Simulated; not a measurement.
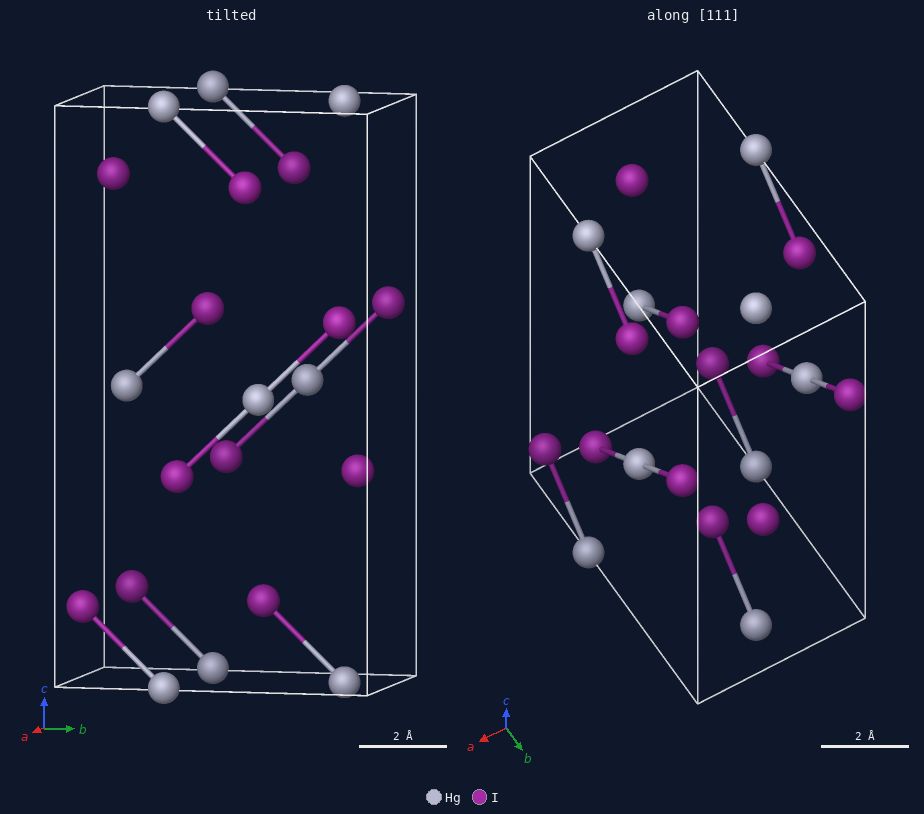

Structure drawing (ball-and-stick), viewed slightly off an axis and along [111]. One conventional unit cell is framed, with atoms on its boundary repeated.

The material is HgI2. The structure has Cmc2_1 (No. 36) symmetry and a base-centred orthorhombic lattice. With Z = 4, the cell contains 4 Hg, 8 I. Each Hg has two I in a linear arrangement at about 2.7 Å. Each I atom has one Hg at about 2.7 Å around it. The bonds build separate HgI2 groups.

Its origin is a structure as deposited in the Crystallography Open Database. Earlier steps of the study may have refined or changed the cell and positions. It was run through an electronic-structure code as a DFT input.

The PBEsol single point behind this (6 atoms in its input) took 7.3 min (wall time) on one thread of Arm Neoverse V1. The host was shared, so the time is rough. The program was a development build.
